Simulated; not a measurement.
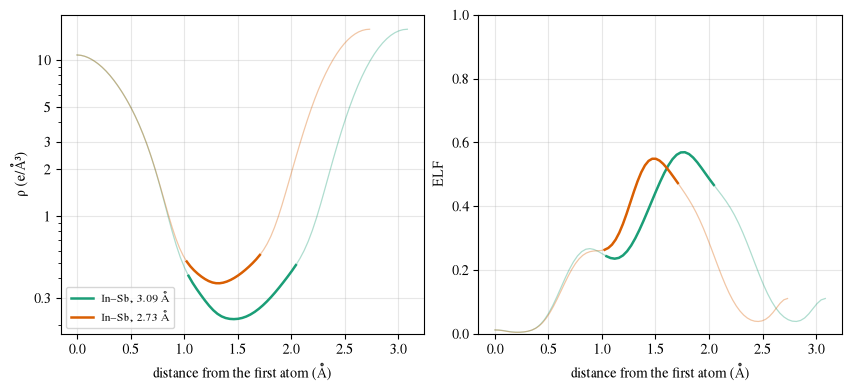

Figure. InSb. Valence charge density (pseudo) and electron localisation function along straight lines between neighbouring atoms. Thin, pale parts lie inside the atomic spheres.

Space group I4/mmm; a cell that goes back to a database of computed crystals (as listed there, or changed since), not necessarily the ambient phase; computed pressure about 6 GPa in this cell; PAW files of the earlier set (soft_1).

Method: DFT PBEsol, scalar-relativistic, plane waves, PAW.

Core electrons are frozen (PAW), and the valence fields are smoothed inside the atomic spheres.

> What can be read from the curves?

In–Sb (3.09 Å): ρ at the midpoint is about 0.22 e/Å³; the ELF is about 0.50 at the midpoint (no shared electron pair shows on this line).
In–Sb (2.73 Å): ρ is about 0.38 e/Å³ halfway; the ELF reaches about 0.55 near the midpoint.

Cost: the PBEsol single point behind this (2 atoms in its input) took 28 s (wall time) on one thread of Arm Neoverse N1, with a peak memory of 0.44 GiB. The host was shared, and the program was a development build.
